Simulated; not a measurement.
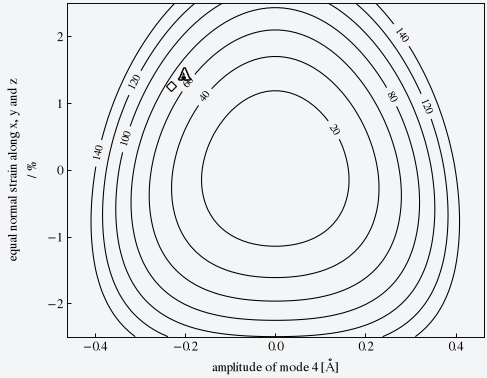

MgCdTe₂ (P-4m2, No. 115; 4 atoms in the cell). 
- The energy is mapped over a normal mode and a strain (zone-centre modes of the 4-atom cell of this scan) (x along [1 0 0], y along [0 1 0], z along [0 0 1] of the conventional cell).
- The first coordinate is: amplitude of mode 4 (41 cm⁻¹), largest displacement in the unstrained cell; the second: equal normal strain along x, y and z.
- Nothing is relaxed (the pattern is fixed in fractional coordinates).
- The scan uses a 5 × 5 grid; 15 points were computed and 10 follow by symmetry.
- Points are written as (first, second).
- All energies are given in meV per cell relative to the lowest grid point.
- Level of theory: DFT PBEsol, scalar-relativistic, plane waves, PAW. Settings: cutoff 520 eV, k-mesh 6×6×4 in the order of the run's cell vectors, gaussian smearing 0.05 eV, no spin polarisation.

In the figure: contour lines labelled in meV (none above 140), the point A. Between grid points the surface is interpolated.

### Which way does the force act at A, and how strong is it?

A, at (−0.232 Å, 1.25 %), is not a stationary point. The computed force is 470 meV for each Å towards larger values of the first coordinate and 42 meV for each 1 % towards smaller values of the second coordinate.

The run behind this (4 atoms in its input) took 13 min (wall time) on one thread of Arm Neoverse N1. Command: `dft run input.yaml --threads 1 --pin off --max-ram 2048MiB --backend cpu --events-out ev --progress --plain --runs-dir out`. The host was shared, and the program was a development build.
